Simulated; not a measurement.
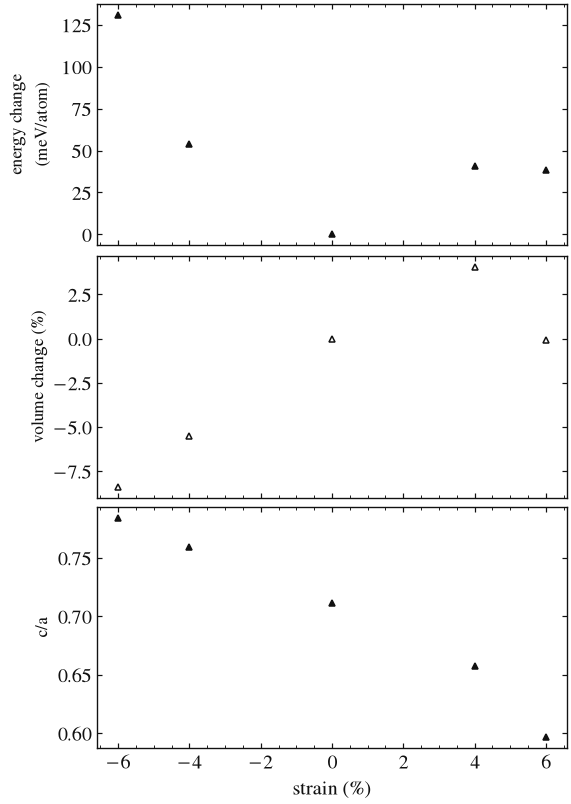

The plot gives the computed energy change, volume change and c/a against strain for OsO₂, space group P4_2/mnm (No. 136).

Cell as given: a = 4.509 Å, b = 4.509 Å, c = 3.206 Å, α = 90.00°, β = 90.00°, γ = 90.00°; 6 atoms.

Computed with an electronic-structure code: energy, stress and cell of a relaxed crystal along a series of strains, atoms and what the cell freedom names relaxed within the symmetry; plane waves with PAW datasets, Γ-centred k mesh; energies extrapolated to zero smearing. Level: PBE, no spin polarisation.

| setting | value |
| --- | --- |
| wave cutoff | 420 eV |
| k mesh | 8×8×12 |
| occupations | Gaussian |
| smearing width | 0.1 eV |
| strain kind | biaxial in the ab plane |
| cell freedom | length and tilt of c free |

The points at strain −2 % and 2 % are left out of the plot. What values does the calculation give there?

| strain (%) | energy change (meV/atom) | volume change (%) | c/a |
| --- | --- | --- | --- |
| −2 | 13 | −2.73 | 0.7348 |
| 2 | 11 | 2.59 | 0.6873 |

Caveats: no spin polarisation, a magnetic state may lie lower; stress is not monotonic along the series.

Wall-clock times with 6 atoms in the input: PBE single point, 8.1 s; PBE cell relaxation (6 runs), 41 s to 2 min each. They ran on one thread of Arm Neoverse V2. The times give a sense of scale, and aren't a controlled comparison. The hosts were shared, and the program was a development build.
